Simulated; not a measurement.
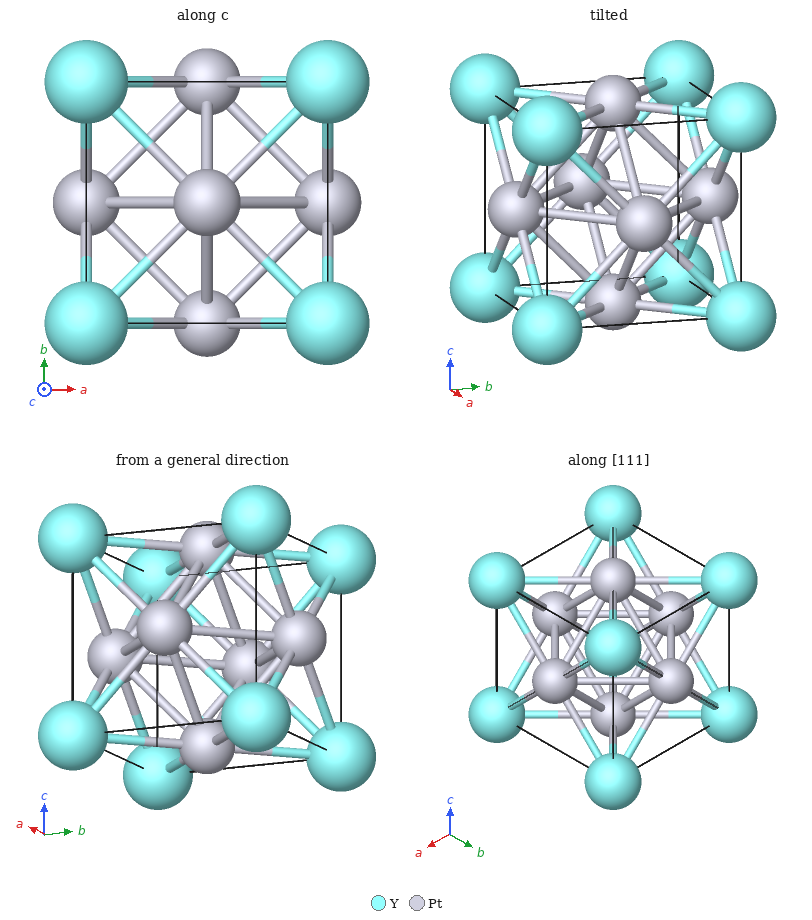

Shown here is a ball-and-stick view of the crystal, taken along the c axis, slightly off an axis, from a general direction and along [111]. The conventional unit cell is outlined; an atom on or near a face, edge or corner is repeated at each equivalent position.

Lattice parameters: a = 4.12 Å, b = 4.12 Å, c = 4.12 Å, α = 90.00°, β = 90.00°, γ = 90.00°.

What ratio of elements does the structure have?

Answer. YPt3. The cell holds 1 Y, 3 Pt, counting shared atoms by their share.

Space group?

Answer. Pm-3m (No. 221), with Y on 1a and Pt on 3c.

What is the name of this structure type?

Answer. Cu₃Au (L1₂) type.

The initial geometry was a structure as deposited in the Crystallography Open Database. What is shown is the relaxed result from DFT PBE, scalar-relativistic, plane waves, PAW.

Run time: the PBE cell relaxation behind this (4 atoms in its input) took 43 s on one thread of Intel Xeon 6975P-C (Granite Rapids), with a peak memory of 0.5 GiB. The host was shared, and the program was a development build.
